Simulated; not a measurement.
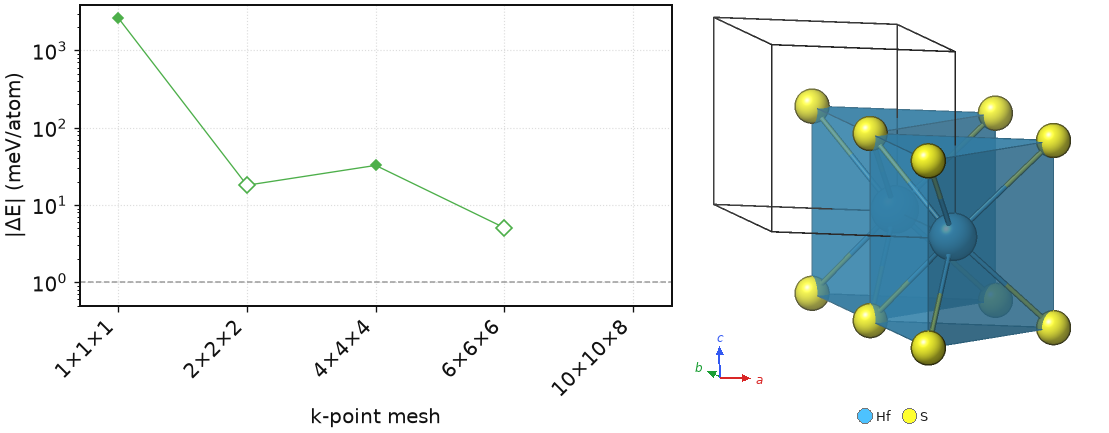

Beside the plot: the structure.

One cell, run at 5 values of the k-point mesh.
System: HfS (P1, 2 atoms in the cell).
Method: DFT PBE, scalar-relativistic, plane waves, PAW; cutoff 420 eV, Gaussian smearing of 0.1 eV.
ΔE is the free energy less its value at the densest setting, 10×10×8.
Dashed lines or grey bands mark the tolerance: 1 meV/atom.
On logarithmic panels, open markers lie below the reference value and filled ones above.
The atoms sit off their equilibrium sites.

**What is enough for the free energy to 1 meV/atom?**

The free energy at the last setting but one, 6×6×6, is still more than 1 meV/atom from the densest setting's value, so the scan doesn't show it converged. It is off by 2600 meV/atom at 1×1×1, 33 meV/atom at 4×4×4 and 5.1 meV/atom at 6×6×6 (on both sides of it). The system is metallic at this level, and the Fermi surface makes the k-point sum converge slowly and unevenly.

Cost: 5 timed runs behind this (PBE single point; inputs of 2 atoms) took 0.64 to 22 s of wall time each (median 1.9 s), on one thread of Intel Xeon at 2.7 GHz. The hosts were shared, so the times are rough. The program was a development build.
